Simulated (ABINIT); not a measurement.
# Si: single-point calculation

Si (P-1, 2 atoms in the cell), computed with Kohn-Sham DFT of a periodic cell, PBE, JTH PAW PBE v2.0, no spin polarisation (ABINIT 10.8.3).

The structure derives from a Materials Project entry.

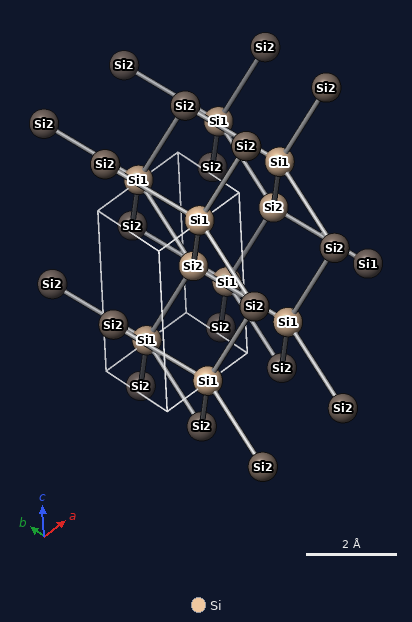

Fig. 1: The structure (ball-and-stick view of the reduced cell, repeated 2 × 1 × 1, seen slightly off an axis; neighbours outside the cell are drawn fainter; atoms are numbered from 1 in the order of the input). An atom can appear more than once, as a periodic image.

### The input
```
pp_dirpath "./"
pseudos "Si.GGA_PBE-JTH.xml"

acell 6.8171093202 6.8171093202 6.8171093202
rprim
    -0.6573525500     0.6573525500     0.3684769329
     0.6573525500    -0.6573525500     0.3684769329
     0.6573525500     0.6573525500    -0.3684769329
ntypat 1
znucl 14
natom 2
typat 1 1
xred
     0.5006170000     0.5049930000    -0.0090590000
     0.2556600000     0.7590120000     0.4949370000
chkprim 0
chksymtnons 0
tolsym 1.0e-6

ecut 15.0
pawecutdg 30.0
pawxcdev 0

kptopt 1
ngkpt 11 11 11
nshiftk 1
shiftk 0.0 0.0 0.0

ixc 11

nband 8
occopt 3
tsmear 0.00183747

nstep 100
tolvrs 1.0e-9

iomode 3
prtwf 0
prteig 0
prtebands 0
enunit 2
prtden 1
prtvha 1
prtvclmb 1
prtpot 1
```

Hardware: 1 thread of Arm Neoverse V2, 24 GiB of memory available, shared host.

Run as:
```bash
abinit run.abi > log 2>&1
```

### The program's output
```
.Version 10.8.3 of ABINIT
 Symmetries : space group P-1 (#  2); Bravais aP (primitive triclinic)
================================================================================
 Values of the parameters that define the memory need of the present run
     intxc =       0    ionmov =       0      iscf =      17    lmnmax =       8
     lnmax =       4     mgfft =      24  mpssoang =       2    mqgrid =    3001
     natom =       2  nloc_mem =       2    nspden =       1   nspinor =       1
    nsppol =       1      nsym =       2    n1xccc =       1    ntypat =       1
    occopt =       3   xclevel =       2
       mpw =         572          nfft =       13824          nkpt =         666
 PAW method is used; the additional fine FFT grid is defined by:
   mgfftf=        36    nfftf =     46656
================================================================================
================================================================================

--------------------------------------------------------------------------------
------------- Echo of variables that govern the present computation ------------
--------------------------------------------------------------------------------
 -outvars: echo values of preprocessed input variables --------
            acell      6.8171093202E+00  6.8171093202E+00  6.8171093202E+00 Bohr
              amu      2.80855000E+01
          chkprim           0
      chksymtnons           0
             ecut      1.50000000E+01 Hartree
           enunit           2
                       outvar_i_n : Printing only first  50 k-points.
              ixc          11
                       outvar_i_n : Printing only first  50 k-points.
         kptrlatt       11    0    0      0   11    0      0    0   11
          kptrlen      5.52628457E+01
            natom           2
            nband           8
            ngfft          24      24      24
          ngfftdg          36      36      36
             nkpt         666
            nstep         100
             nsym           2
           ntypat           1
                       prtocc : prtvol=0, do not print more k-points.
           occopt           3
        pawecutdg      3.00000000E+01 Hartree
         pawxcdev           0
        prtebands           0
           prteig           0
           prtpot           1
         prtvclmb           1
           prtvha           1
            prtwf           0
            rprim     -6.5735255000E-01  6.5735255000E-01  3.6847693290E-01
                       6.5735255000E-01 -6.5735255000E-01  3.6847693290E-01
                       6.5735255000E-01  6.5735255000E-01 -3.6847693290E-01
          spgroup           2
           tolsym      1.00000000E-06
           tolvrs      1.00000000E-09
           tsmear      1.83747000E-03 Hartree
            typat      1  1
           useylm           1
                       outvars : Printing only first  50 k-points.
           xangst     -1.1105136495E-02 -3.1859386891E-02  1.3487643828E+00
                       2.3673148850E+00 -1.9955097930E-02  6.9086574687E-01
            xcart     -2.0985666566E-02 -6.0205515763E-02  2.5487952919E+00
                       4.4735767864E+00 -3.7709669903E-02  1.3055470514E+00
             xred      5.0061700000E-01  5.0499300000E-01 -9.0590000000E-03
                       2.5566000000E-01  7.5901200000E-01  4.9493700000E-01
            znucl       14.00000

================================================================================

 chkinp: Checking input parameters for consistency.

================================================================================
== DATASET  1 ==================================================================

--- !DatasetInfo
iteration_state: {dtset: 1, }
dimensions: {natom: 2, nkpt: 666, mband: 8, nsppol: 1, nspinor: 1, nspden: 1, mpw: 572, }
cutoff_energies: {ecut:  15.0, pawecutdg:  30.0, }
electrons: {nelect:   8.00000000E+00, charge:   0.00000000E+00, occopt:   3.00000000E+00, tsmear:   1.83747000E-03, }
meta: {optdriver: 0, ionmov: 0, optcell: 0, iscf: 17, paral_kgb: 0, }
...

 Exchange-correlation functional for the present dataset will be:
  GGA: Perdew-Burke-Ernzerhof functional - ixc=11
  J.P.Perdew, K.Burke, M.Ernzerhof, PRL 77, 3865 (1996)

 Real(R)+Recip(G) space primitive vectors, cartesian coordinates (Bohr,Bohr^-1):
 R(1)= -4.4812442  4.4812442  2.5119475  G(1)=  0.0000000  0.1115762  0.1990487
 R(2)=  4.4812442 -4.4812442  2.5119475  G(2)=  0.1115762  0.0000000  0.1990487
 R(3)=  4.4812442  4.4812442 -2.5119475  G(3)=  0.1115762  0.1115762  0.0000000
 Unit cell volume ucvol=  2.0177520E+02 bohr^3
 Angles (23,13,12)=  9.78034512E+01  9.78034512E+01  1.36756567E+02 degrees

 Coarse grid specifications (used for wave-functions):

 getcut: wavevector=  0.0000  0.0000  0.0000  ngfft=  24  24  24
         ecut(hartree)=     15.000   => boxcut(ratio)=   2.02232

 Fine grid specifications (used for densities):

 getcut: wavevector=  0.0000  0.0000  0.0000  ngfft=  36  36  36
         ecut(hartree)=     30.000   => boxcut(ratio)=   2.14283

--- Pseudopotential description ------------------------------------------------
- pspini: atom type   1  psp file is ./Si.GGA_PBE-JTH.xml
 Pseudopotential format is: paw10
 basis_size (lnmax)=  4 (lmn_size=  8), orbitals=   0   0   1   1
 Spheres core radius: rc_sph= 1.90944987
 Shapefunction is BESSEL type: shapef(r,l)=aa(1,l)*jl(q(1,l)*r)+aa(2,l)*jl(q(2,l)*r)
 Radius for shape functions =  1.60149249
 Compensation charge density is not taken into account in XC energy/potential

   7.57164669E+01                                ecore*ucvol(ha*bohr**3)
--------------------------------------------------------------------------------

================================================================================

--- !BeginCycle
iteration_state: {dtset: 1, }
solver: {iscf: 17, nstep: 100, nline: 4, wfoptalg: 10, }
tolerances: {tolvrs: 1.00E-09, }
...

     iter   Etot(hartree)      deltaE(h)  residm     nres2
 ETOT  1  -7.9202264395529    -7.920E+00 3.463E-01 1.065E+00
 ETOT  2  -7.9513128811788    -3.109E-02 2.902E-02 1.793E-01
 ETOT  3  -7.9510224409530     2.904E-04 1.525E-02 2.052E-02
 ETOT  4  -7.9510268898689    -4.449E-06 1.844E-03 1.447E-04
 ETOT  5  -7.9510249398453     1.950E-06 6.043E-04 3.581E-06
 ETOT  6  -7.9510249753551    -3.551E-08 8.716E-04 2.112E-07
 ETOT  7  -7.9510249715997     3.755E-09 4.646E-04 3.356E-09
 ETOT  8  -7.9510249719906    -3.908E-10 5.415E-04 8.032E-10

 At SCF step    8       nres2   =  8.03E-10 < tolvrs=  1.00E-09 =>converged.

 Cartesian components of stress tensor (hartree/bohr^3)
  sigma(1 1)= -1.29602560E-04  sigma(3 2)=  1.21917264E-06
  sigma(2 2)= -1.22381704E-04  sigma(3 1)= -9.17421975E-07
  sigma(3 3)= -7.11513016E-05  sigma(2 1)=  5.71029602E-07

--- !ResultsGS
iteration_state: {dtset: 1, }
comment   : Summary of ground state results
lattice_vectors:
- [ -4.4812442,   4.4812442,   2.5119475, ]
- [  4.4812442,  -4.4812442,   2.5119475, ]
- [  4.4812442,   4.4812442,  -2.5119475, ]
lattice_lengths: [   6.81711,    6.81711,    6.81711, ]
lattice_angles: [ 97.803,  97.803, 136.757, ] # degrees, (23, 13, 12)
lattice_volume:   2.0177520E+02
convergence: {deltae: -3.908E-10, res2:  8.032E-10, residm:  5.415E-04, diffor: null, }
etotal    :  -7.95102497E+00
entropy   :   0.00000000E+00
fermie    :   3.19771322E-01
cartesian_stress_tensor: # hartree/bohr^3
- [ -1.29602560E-04,   5.71029602E-07,  -9.17421975E-07, ]
- [  5.71029602E-07,  -1.22381704E-04,   1.21917264E-06, ]
- [ -9.17421975E-07,   1.21917264E-06,  -7.11513016E-05, ]
pressure_GPa:   3.1690E+00
xred      :
- [  5.0062E-01,   5.0499E-01,  -9.0590E-03, Si]
- [  2.5566E-01,   7.5901E-01,   4.9494E-01, Si]
cartesian_forces: # hartree/bohr
- [  8.02628507E-04,   1.30462816E-03,   9.95022542E-05, ]
- [ -8.02628507E-04,  -1.30462816E-03,  -9.95022542E-05, ]
force_length_stats: {min:   1.53498138E-03, max:   1.53498138E-03, mean:   1.53498138E-03, }
...

 Integrated electronic density in atomic spheres:
 ------------------------------------------------
 Atom  Sphere_radius  Integrated_density
    1        1.90945          1.50805052
    2        1.90945          1.50514676

================================================================================

 ----iterations are completed or convergence reached----

 Mean square residual over all n,k,spin=   68.717E-08; max=  54.155E-05
 reduced coordinates (array xred) for    2 atoms
       0.500617000000      0.504993000000     -0.009059000000
       0.255660000000      0.759012000000      0.494937000000
 rms dE/dt=  5.6202E-03; max dE/dt=  9.1932E-03; dE/dt below (all hartree)
    1      -0.002499527450      0.001999638566     -0.009193187244
    2       0.002499527450     -0.001999638566      0.009193187244

 cartesian coordinates (angstrom) at end:
    1     -0.01110513649502    -0.03185938689101     1.34876438282642
    2      2.36731488500490    -0.01995509792987     0.69086574686749

 cartesian forces (hartree/bohr) at end:
    1      0.00080262850719     0.00130462815506     0.00009950225423
    2     -0.00080262850719    -0.00130462815506    -0.00009950225423
 frms,max,avg= 8.8622191E-04 1.3046282E-03   0.000E+00  0.000E+00  0.000E+00 h/b

 cartesian forces (eV/Angstrom) at end:
    1      0.04127281728296     0.06708667706627     0.00511661163437
    2     -0.04127281728296    -0.06708667706627    -0.00511661163437
 frms,max,avg= 4.5571363E-02 6.7086677E-02   0.000E+00  0.000E+00  0.000E+00 e/A
 length scales=  6.817109320200  6.817109320200  6.817109320200 bohr
              =  3.607458894037  3.607458894037  3.607458894037 angstroms
 Fermi (or HOMO) energy (hartree) =   0.31977   Average Vxc (hartree)=  -0.40708
 Eigenvalues (hartree) for nkpt= 666  k points:
 kpt#   1, nband=  8, wtk=  0.00075, kpt=  0.0000  0.0000  0.0000 (reduced coord)
  -0.19205    0.22887    0.22915    0.25537    0.37837    0.60042    0.65432    0.65542
      occupation numbers for kpt#   1
   2.00000    2.00000    2.00000    2.00000    0.00000    0.00000    0.00000    0.00000
 prteigrs : prtvol=0 or 1, do not print more k-points.

 Fermi (or HOMO) energy (eV) =   8.70142   Average Vxc (eV)= -11.07713
 Eigenvalues (   eV  ) for nkpt= 666  k points:
 kpt#   1, nband=  8, wtk=  0.00075, kpt=  0.0000  0.0000  0.0000 (reduced coord)
  -5.22601    6.22787    6.23540    6.94897   10.29593   16.33836   17.80507   17.83496
 prteigrs : prtvol=0 or 1, do not print more k-points.

--- !EnergyTerms
iteration_state     : {dtset: 1, }
comment             : Components of total free energy in Hartree
kinetic             :  3.07882860878289E+00
hartree             :  8.72517878007880E-02
xc                  : -4.82538739244575E+00
Ewald energy        : -9.82192194332085E+00
psp_core            :  3.75251610127995E-01
local_psp           : -5.24205614858361E-01
PAW spherical_terms :  3.67943672347104E+00
internal            : -7.95074622044224E+00
'-kT*entropy'       : -2.48538462828538E-04
total_energy        : -7.95099475890507E+00
total_energy_eV     : -2.16357589424337E+02
...

--- !EnergyTermsDC
iteration_state     : {dtset: 1, }
comment             : '"Double-counting" decomposition of free energy'
band_energy         :  9.34866414664229E-01
Ewald energy        : -9.82192194332085E+00
psp_core            :  3.75251610127995E-01
xc_dc               : -1.44049117530140E+00
PAW spherical_terms :  2.00151866030228E+00
internal            : -7.95077643352773E+00
'-kT*entropy'       : -2.48538462828538E-04
total_energy_dc     : -7.95102497199056E+00
total_energy_dc_eV  : -2.16358411564275E+02
...

--- !EnergyTermsWithPAWCore
iteration_state     : {dtset: 1, }
comment             : 'Components of total free energy, including PAW core contributions'
Total energy        : -5.80049317959051E+02
Total energy DC     : -5.80049348172137E+02
Total energy (eV)   : -1.57839460327016E+04
Total energy DC (eV): -1.57839468548415E+04
...

 Cartesian components of stress tensor (hartree/bohr^3)
  sigma(1 1)= -1.29602560E-04  sigma(3 2)=  1.21917264E-06
  sigma(2 2)= -1.22381704E-04  sigma(3 1)= -9.17421975E-07
  sigma(3 3)= -7.11513016E-05  sigma(2 1)=  5.71029602E-07

-Cartesian components of stress tensor (GPa)         [Pressure=  3.1690E+00 GPa]
- sigma(1 1)= -3.81303895E+00  sigma(3 2)=  3.58692976E-02
- sigma(2 2)= -3.60059404E+00  sigma(3 1)= -2.69914864E-02
- sigma(3 3)= -2.09334356E+00  sigma(2 1)=  1.68002709E-02

== END DATASET(S) ==============================================================
================================================================================

 -outvars: echo values of variables after computation  --------
            acell      6.8171093202E+00  6.8171093202E+00  6.8171093202E+00 Bohr
           etotal     -7.9510249720E+00
            fcart      8.0262850719E-04  1.3046281551E-03  9.9502254227E-05
                      -8.0262850719E-04 -1.3046281551E-03 -9.9502254227E-05
            rprim     -6.5735255000E-01  6.5735255000E-01  3.6847693290E-01
                       6.5735255000E-01 -6.5735255000E-01  3.6847693290E-01
                       6.5735255000E-01  6.5735255000E-01 -3.6847693290E-01
           strten     -1.2960255972E-04 -1.2238170391E-04 -7.1151301582E-05
                       1.2191726436E-06 -9.1742197462E-07  5.7102960206E-07
           xangst     -1.1105136495E-02 -3.1859386891E-02  1.3487643828E+00
                       2.3673148850E+00 -1.9955097930E-02  6.9086574687E-01
             xred      5.0061700000E-01  5.0499300000E-01 -9.0590000000E-03
                       2.5566000000E-01  7.5901200000E-01  4.9493700000E-01
 Calculation completed.
```

### Summary

```csv
quantity,value
outcome,converged
space group (tolerance 0.01 Å),P-1 (2)
electrons treated,8
free energy,−216.3584 eV
Fermi energy,8.701 eV
gap on the k-point mesh,none (metallic)
pressure,3.17 GPa
largest force (length of the vector),0.079 eV/Å
wall time,52 s
peak memory,0.18 GiB
```
